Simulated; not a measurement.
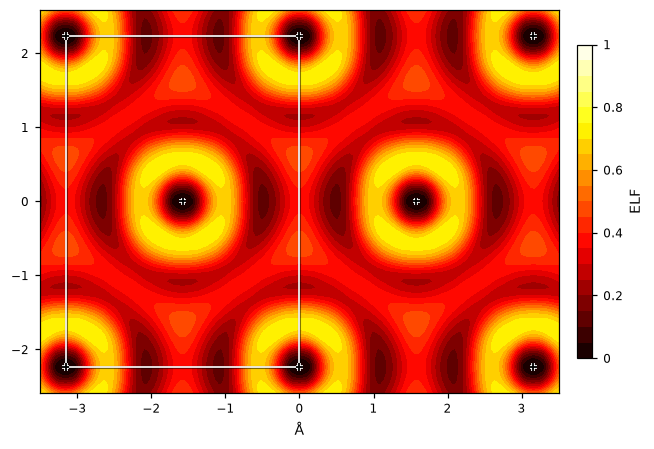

The ELF on a plane through atoms (crosses mark nuclei in the plane).

Theory: DFT PBE+D3(BJ), scalar-relativistic, plane waves, PAW.

Candidates:
A. H3W12N (slab), a = 5.47 Å, b = 5.47 Å, c = 23.71 Å, α = 90.00°, β = 90.00°, γ = 109.47°. 
B. Nb6N6F (slab), a = 6.20 Å, b = 6.20 Å, c = 25.74 Å, α = 90.00°, β = 90.00°, γ = 120.00°. Relaxed with some atoms or directions held in place (force components of up to 1.5 eV/Å remain).
C. W, a = 3.16 Å, b = 3.16 Å, c = 3.16 Å, α = 90.00°, β = 90.00°, γ = 90.00°. Space group Im-3m.

### Which candidate gave the map?

Candidate C: W on the (101) plane of the conventional cell, which holds W. W–W (2.74 Å): the ELF is about 0.40 at the midpoint.

Timing: 3 timed runs behind this took 1.4 s to 3.3 min of wall time each, on 4 threads of AMD EPYC 9R45 (Zen 5) or Intel Xeon 6975P-C (Granite Rapids). The hosts were shared, and the program was a development build.
